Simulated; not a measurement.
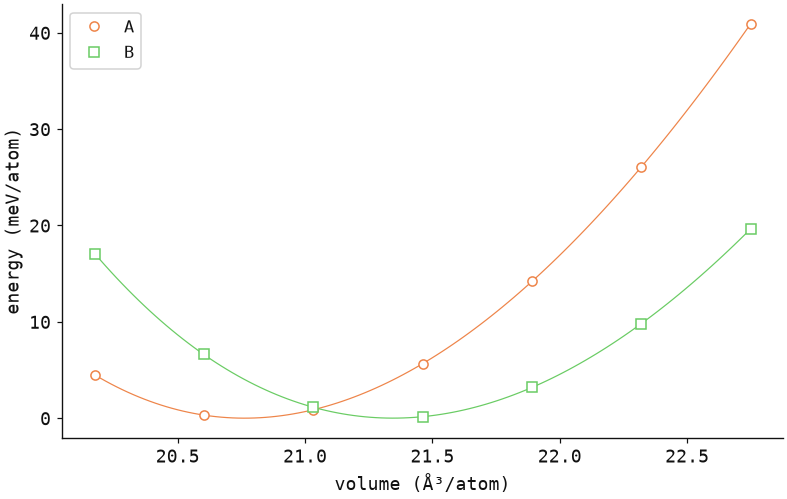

The figure compares two calculations of the energy against volume, each curve from its own zero. The first is for Ga₂AsP, space group R3m (No. 160).

The cell holds 4 atoms.

Method: all-electron LAPW DFT, no spin polarisation; energies at scaled volumes of the given cell, shape and fractions fixed, counted from the fit's minimum, third-order Birch-Murnaghan fit. Level: PBEsol.

k mesh 8×8×8; occupations Fermi–Dirac; smearing width 0.05 eV; potentials all electron LAPW, scalar relativistic; program settings basis error eV/atom 0.002.

In the second, the level changes from PBEsol to LDA.

Question: Which of A and B is the second calculation, and what did the change do?

Answer: A. The equilibrium volume falls from 21.34 to 20.76 Å³/atom (−2.7 %) and the bulk modulus rises from 76.7 to 81.9 GPa (+6.8 %).

For both, limits of the calculation: the atomic fractions, and in a volume scan the shape, are frozen while scaling, which makes layered, chain and framework solids too stiff.

V0 and the bulk modulus come from third-order Birch–Murnaghan fits.

Wall times with 4 atoms in the input: PBEsol equation of state, 8.2 min; LDA equation of state, 8.3 min. They ran on 2 threads of Arm Neoverse V2. Each time covers all that its run computed. The hosts were shared, and the program was a development build.
